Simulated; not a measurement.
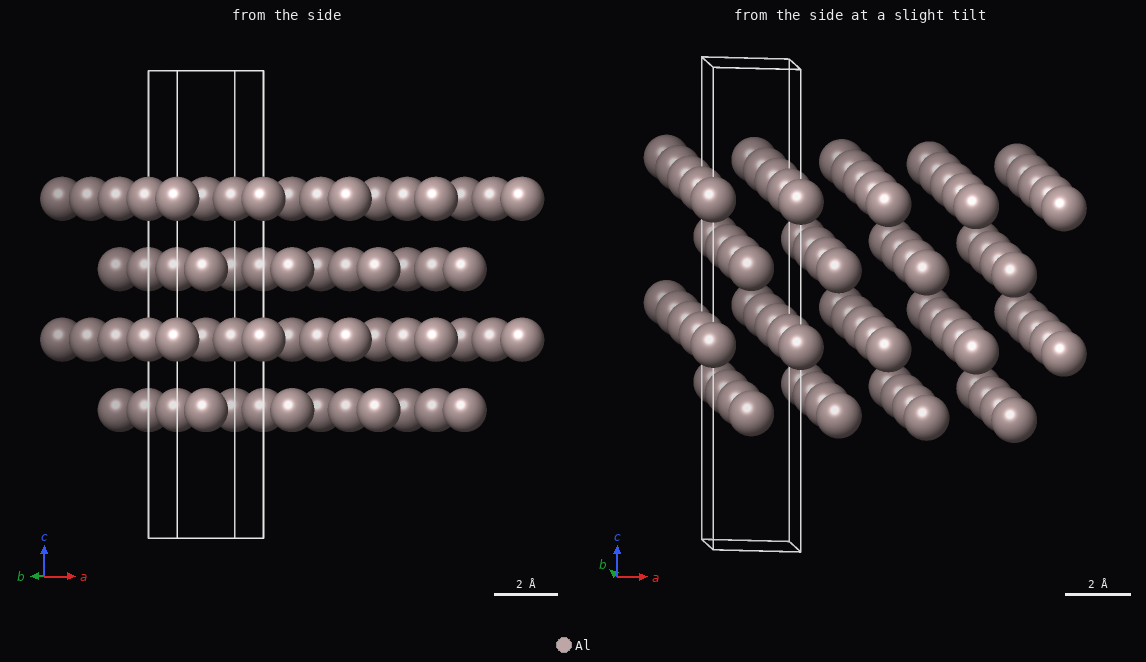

A spheres-only picture of a periodic slab, seen from the side and from the side at a slight tilt. The surface normal points up in side views; the box is the simulation cell. 4×4 cells are drawn in the plane, with atoms at the edges repeated.

The cell holds 4 Al.

Read the thickness off the scale bar.

About 7 Å from the lowest to the highest atom, with about 8 Å of vacuum to the next image.

State the number of planes and their content from above.

Four planes: Al / Al / Al / Al.

Starting structure: a structure listed in the Materials Project. The crystal was then opened or pressed together across a cut. It was the input of a calculation with the program.

Timing: the PBEsol single point behind this (4 atoms in its input) took 6 s of wall time on 2 threads of AMD EPYC 9R45 (Zen 5), with a peak memory of 0.85 GiB. The host was shared, and the program was a development build.
